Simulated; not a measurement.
The calculation's input:

```
crystal:
  lattice:
    - [4.8738, 0.0, 0.0]
    - [0.0, 4.8738, 0.0]
    - [0.0, 0.0, 3.3107]
  atoms:
    - { symbol: Mn, position: [0.5, 0.5, 0.5], spin: 4.0 }
    - { symbol: Mn, position: [0.0, 0.0, 0.0], spin: 4.0 }
    - { symbol: F, position: [0.8053, 0.1947, 0.5] }
    - { symbol: F, position: [0.6947, 0.6947, 0.0] }
    - { symbol: F, position: [0.1947, 0.8053, 0.5] }
    - { symbol: F, position: [0.3053, 0.3053, 0.0] }
hamiltonian:
  xc: pbesol
  pseudopotentials: { kind: paw }
magnetization:
  spin_polarized: true
kpoints:
  mp_grid: { grid: [6, 6, 8] }
  band_path:
    path:
      - [[0.0, 0.0, 0.0], [0.0, 0.5, 0.0], [0.5, 0.5, 0.0], [0.0, 0.0, 0.0], [0.0, 0.0, 0.5], [0.0, 0.5, 0.5], [0.5, 0.5, 0.5], [0.0, 0.0, 0.5]]
      - [[0.0, 0.5, 0.0], [0.0, 0.5, 0.5]]
      - [[0.5, 0.5, 0.0], [0.5, 0.5, 0.5]]
    npoints: 14
scf:
  occupations: { method: fermi_dirac, width: 0.05 }
  n_extra_bands: 15
output:
  forces: true
  stress: true
  eigenvalues: true
  fatbands: true
  write_density: true
  write_potential: true
  elf: true
  volumetric_format: npy
```

Launched as:

```sh
dft run input.yaml --threads 2 --pin off --max-ram 5632MiB --backend cpu --events-out ev --progress --plain --runs-dir out
```

Below, planes, directions and counts refer to the conventional cell (a = 4.87 Å, b = 4.87 Å, c = 3.31 Å, α = 90.00°, β = 90.00°, γ = 90.00°).

Space group P4₂/mnm; the SCF solution may not be the lowest one; the program warned that another magnetic order may lie lower; spin-polarised.

The calculation used Kohn-Sham DFT of a periodic cell, PBEsol, built-in PAW.

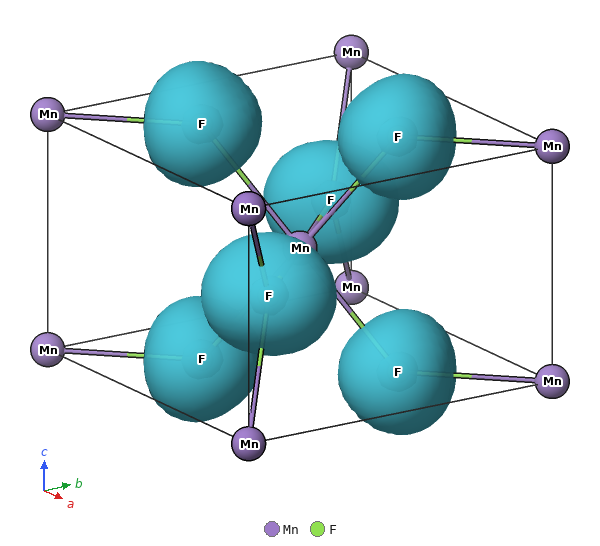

MnF2. Isosurface of the ELF at 0.65 (cyan), seen at an oblique angle. Only the valence region is drawn (cores and ρ < 0.01 e/Å³ removed). Sticks mark near contacts.

In a PAW calculation such maps are meaningful between the atoms, not at the nuclei.

Identify the bonds, lone pairs and shells in this picture.

Answer. At this value the surface marks out four regions wrapped around F (the valence shell of each), counted in one cell of 6 atoms. Any copies at cell faces, edges or corners count once.

Values along the shortest contacts:
Mn–F (2.10 Å): the ELF peaks at about 0.80 in the valence shell of F, 0.6 Å from its nucleus, and drops to about 0.10 between the two atoms: no localised pair shows between them.

The PBEsol band structure behind this (6 atoms in its input) took 11 s of wall time on 2 threads of AMD EPYC 9R45 (Zen 5), with a peak memory of 0.68 GiB. The host was shared, so the time is rough. The program was a development build.
